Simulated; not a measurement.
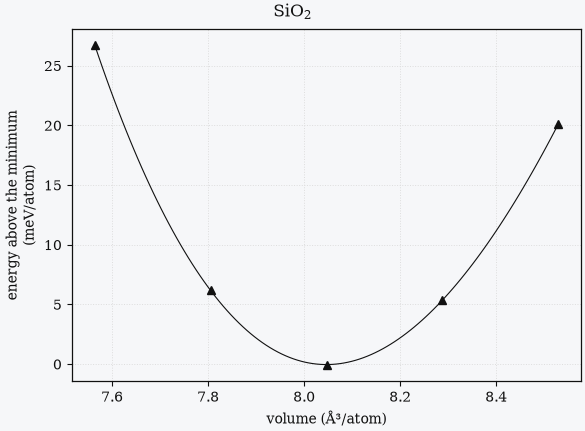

Plotted: energy above the minimum against volume for SiO₂, space group P4_2/mnm (No. 136).

The given structure:
```cif
data_structure
_symmetry_space_group_name_H-M 'P 1'
_symmetry_Int_Tables_number 1
_cell_length_a 4.2361
_cell_length_b 4.2361
_cell_length_c 2.6905
_cell_angle_alpha 90.000
_cell_angle_beta 90.000
_cell_angle_gamma 90.000
_cell_volume 48.28
loop_
_atom_site_label
_atom_site_type_symbol
_atom_site_fract_x
_atom_site_fract_y
_atom_site_fract_z
_atom_site_occupancy
Si1 Si 0.50000 0.50000 0.50000 1
Si2 Si 0.00000 0.00000 0.00000 1
O1 O 0.69302 0.69302 0.00000 1
O2 O 0.19302 0.80698 0.50000 1
O3 O 0.30698 0.30698 0.00000 1
O4 O 0.80698 0.19302 0.50000 1
```

Computed with an electronic-structure code: third-order Birch-Murnaghan fit to density functional energies at scaled volumes of the given relaxed cell, shape and atoms relaxed at each volume (as far as symmetry leaves them free); energies count from the fitted minimum; plane waves with PAW datasets, Γ-centred k mesh. Level: PBE, no spin polarisation.

| setting | value |
| --- | --- |
| wave cutoff | 420 eV |
| k mesh | 6×6×8 |
| occupations | Gaussian |
| smearing width | 0.02 eV |

From this curve and the settings, what does the calculation give for the pressure and gap on the k mesh at the same points?

The pressure falls from 18.98 GPa at volume 7.564 Å³/atom to −12.41 GPa at 8.529 Å³/atom, and changes sign near 8.05 Å³/atom. The gap on the k mesh stays open and runs from 6.000 eV at volume 7.564 Å³/atom to 4.303 eV at 8.529 Å³/atom.

```
volume (Å³/atom)  pressure (GPa)  gap on the k mesh (eV)
           7.564           18.98                   6.000
           7.805            8.60                   5.494
           8.047            0.00                   5.040
           8.288           -6.97                   4.641
           8.529          -12.41                   4.303
```

Wall time of the runs with 6 atoms in the input, where recorded: PBE fixed-volume relaxation (4 runs), 16 to 23 s each on one thread (processor not recorded); PBE cell relaxation, 57 s on one thread of AMD EPYC 7571. Launch command of the longest: `dft run input.yaml --threads 1 --pin off --max-ram 2560MiB --backend cpu --events-out ev --progress --plain --runs-dir out`. The times give a sense of scale, and aren't a controlled comparison. Some hosts were shared, and the program was a development build.
